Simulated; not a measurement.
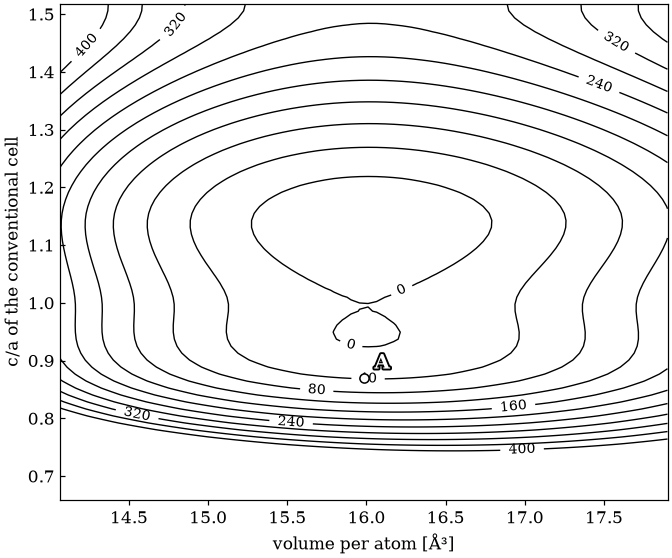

TaRu (Pm-3m, No. 221; 2 atoms in the cell). The energy is mapped over volume and the cell's shape. First axis: volume per atom. Second axis: c/a of the conventional cell. Nothing is relaxed (symmetry fixes all fractional coordinates). The grid has 5 × 7 points. Points are written as (first, second). Energies: meV/atom, counted from the relaxed crystal. Computed with DFT PBE, scalar-relativistic, plane waves, PAW. Settings: cutoff 420 eV, k-mesh 16×16×16, gaussian smearing 0.15 eV, no spin polarisation.

Drawn: contour lines labelled in meV/atom (none above 400), the point A. Between grid points the surface is interpolated.

### Is A at rest? If not, where is it pushed?

A, at (15.98 Å³, 0.870), is not a stationary point. The computed force is 6.4 meV/atom for each Å³ towards larger values of volume per atom and 1300 meV/atom for each unit towards larger values of c/a of the conventional cell.

Run time: the run behind this (2 atoms in its input) took 5.1 min of wall time on one thread of Arm Neoverse V2. The command was `dft run input.yaml --threads 1 --pin off --max-ram 2048MiB --backend cpu --events-out ev --progress --plain --runs-dir out`. The host was shared, and the program was a development build.
